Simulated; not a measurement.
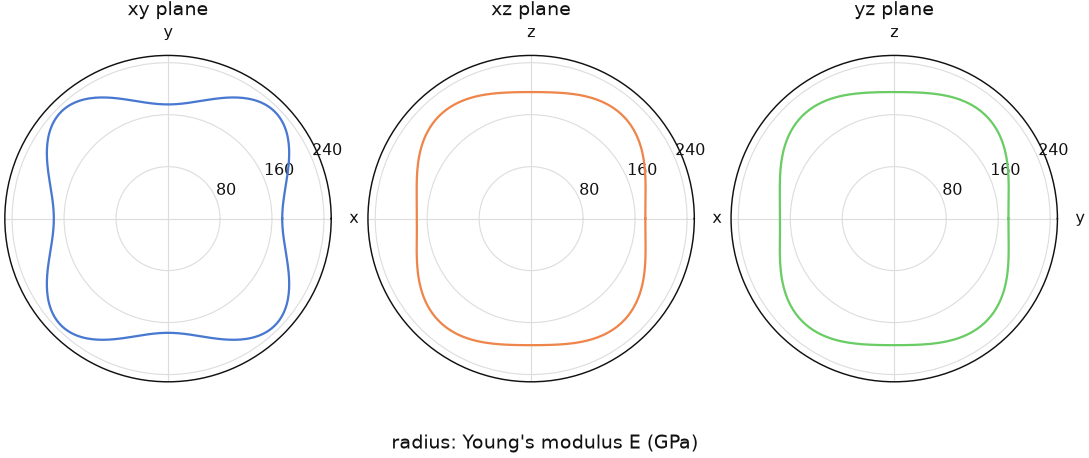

The figure shows the Young's modulus as a function of direction in the xy, xz and yz planes for TiAl₂, space group I4_1/amd (No. 141).

The given structure:
```xyz
12
Lattice="-1.9483 1.9483 11.9634 1.9483 -1.9483 11.9634 1.9483 1.9483 -11.9634" Properties=species:S:1:pos:R:3 pbc="T T T"
Ti    0.0000    1.9483    4.1174
Ti    0.0000    0.0000   22.0625
Ti    0.0000    1.9483    7.8460
Ti    0.0000    0.0000    1.8643
Al    0.0000    0.0000    9.8922
Al    0.0000    0.0000    5.9846
Al    0.0000    0.0000   17.9423
Al    1.9483    0.0000    8.0529
Al    1.9483    0.0000    3.9105
Al    1.9483    0.0000   11.9606
Al    1.9483    0.0000    0.0029
Al    0.0000    0.0000   14.0346
```

How it was computed, with an electronic-structure code: elastic stress-strain coefficients at zero temperature from small strains of the given cell, Voigt order xx yy zz yz xz xy, Cartesian axes of the cell vectors; plane waves with PAW datasets, Γ-centred k mesh. Level: LDA, no spin polarisation.

```tsv
setting	value
wave cutoff	420 eV
k mesh	12×12×12
occupations	Fermi–Dirac
smearing width	0.15 eV
ions	relaxed
strain amplitude	0.005
```

### How anisotropic is Young's modulus?

Over all directions E runs from 176 to 235 GPa, a ratio of 1.34.

### What is E along the Cartesian axes and along their diagonal?

E is 176 GPa along x, 176 GPa along y and 195 GPa along z, and 233 GPa along the body diagonal x + y + z.

Caveats: metal sensitive to the k mesh.

Time and hardware: the LDA elastic-constant run behind this (12 atoms in its input) took 23 min on 4 threads of virtual AMD Turin (Zen 5), with a peak memory of 3.7 GiB. Command: `dft run input.yaml --threads 4 --pin off --max-ram 12288MiB --backend cpu --events-out ev --progress --plain --runs-dir out`. The host was shared, and the program was a development build.
